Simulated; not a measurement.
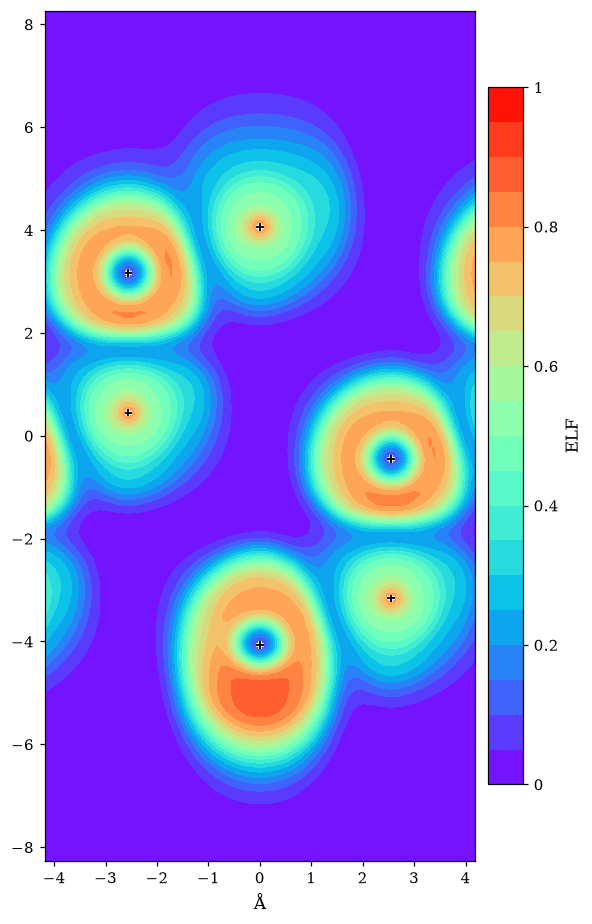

The ELF on a plane through atoms (crosses mark nuclei in the plane).

All numbers below come from DFT PBE, scalar-relativistic, plane waves, PAW.

Candidates:
A. Zr₂Au (slab), a = 3.31 Å, b = 3.31 Å, c = 24.81 Å, α = 90.00°, β = 90.00°, γ = 90.00°. 
B. HgSe (slab), a = 4.43 Å, b = 4.43 Å, c = 23.13 Å, α = 90.00°, β = 90.00°, γ = 120.00°. Not relaxed (largest force component 0.9 eV/Å).

Which system is this?

Answer. Candidate B: HgSe on the (110) plane of the calculation cell, a cut from vacuum to vacuum, which holds Se and Hg. Hg–Se (2.71 Å): the ELF is about 0.35 at the midpoint and 0.25 at its lowest between the atoms.

Timing: of two timed runs behind this, the shorter took 18 s of wall time and the longer 86 s, on 2 threads of Arm Neoverse V1 or Arm Neoverse V2. Shared hosts; development build.
